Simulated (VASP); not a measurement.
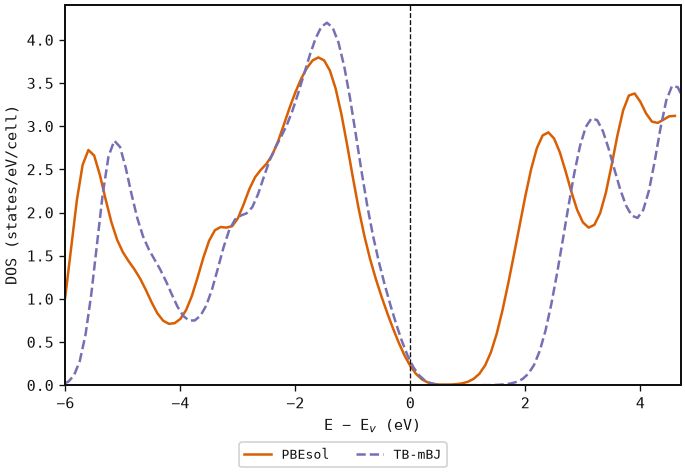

Total densities of states of wurtzite InP, space group P6_3mc (No. 186), 4 atoms in the cell (a = 4.149 Å, c = 6.810 Å (hexagonal axes)), by two methods on the same cell. The DOS curves are built from the levels of the k mesh with Gaussians 0.55 eV wide, which also blur the band edges; ripples of that width can come from the mesh. Each is counted from its own valence-band top.

### How do the methods compare?

PBEsol gives a gap of 0.63 eV and TB-mBJ gives a gap of 1.68 eV.

Settings. PBEsol: VASP PAW PBE potentials, release 64 (In_d, P), no spin polarisation, no spin-orbit coupling, 12×12×6 k mesh, 520 eV cutoff, Gaussian smearing of 0.02 eV (VASP). TB-mBJ: VASP PAW PBE potentials, release 64 (In_d, P), no spin polarisation, no spin-orbit coupling, 12×12×6 k mesh, 520 eV cutoff, Gaussian smearing of 0.02 eV (VASP).

Gaps are the smallest over all k points computed. The PAW data sets were made with another functional. Spin-orbit coupling is left out, which matters for In. The usual form of InP is zincblende. The cell was derived from a database entry in an earlier step, so it needn't be the measured one. LDA, GGA and most meta-GGA functionals understate gaps. TB-mBJ: this is a model potential built to give gaps, with no total energy.

Wall times with 4 atoms in the input: PBEsol band structure, 7 min; TB-mBJ band structure, 24 min. They ran on one MPI rank of AMD EPYC 9R45 (Zen 5). Launch command: `mpirun -np 1 vasp_std > vasp.out`. The times give a sense of scale, and aren't a controlled comparison. The hosts were shared with other jobs, which can slow a run.
